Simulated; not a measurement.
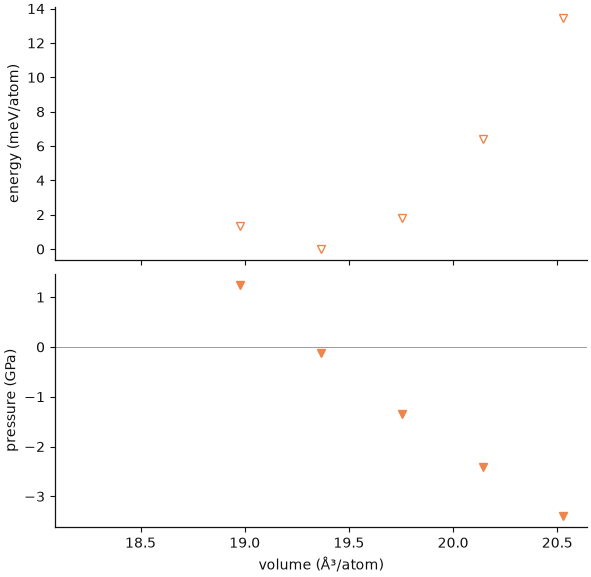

The plot gives the computed energy and pressure against volume for GaAs, space group Imm2 (No. 44).

Cell as given: a = 3.908 Å, b = 3.908 Å, c = 3.908 Å, α = 101.29°, β = 95.33°, γ = 135.34°; 2 atoms.

How it was computed, with an electronic-structure code: all-electron LAPW DFT, no spin polarisation; energies at scaled volumes of the given cell, shape and fractions fixed, counted from the fit's minimum, third-order Birch-Murnaghan fit. Level: PBE.

| setting | value |
| --- | --- |
| k mesh | 10×10×10 |
| occupations | Fermi–Dirac |
| smearing width | 0.05 eV |
| potentials | all electron LAPW, scalar relativistic |
| program settings | basis error eV/atom 0.0005 |

The points at volume 18.20 Å³/atom and 18.59 Å³/atom are left out of the plot. What values does the calculation give there?

```
volume (Å³/atom)  energy (meV/atom)  pressure (GPa)
           18.20              14.75            4.43
           18.59               6.12            2.75
```

Limits of the calculation: the atomic fractions, and in a volume scan the shape, are frozen while scaling, which makes layered, chain and framework solids too stiff.

The PBE equation of state behind this (2 atoms in its input) needed 10 min of wall time on one thread of Arm Neoverse V1. The host was shared with other jobs. The program was a development build.
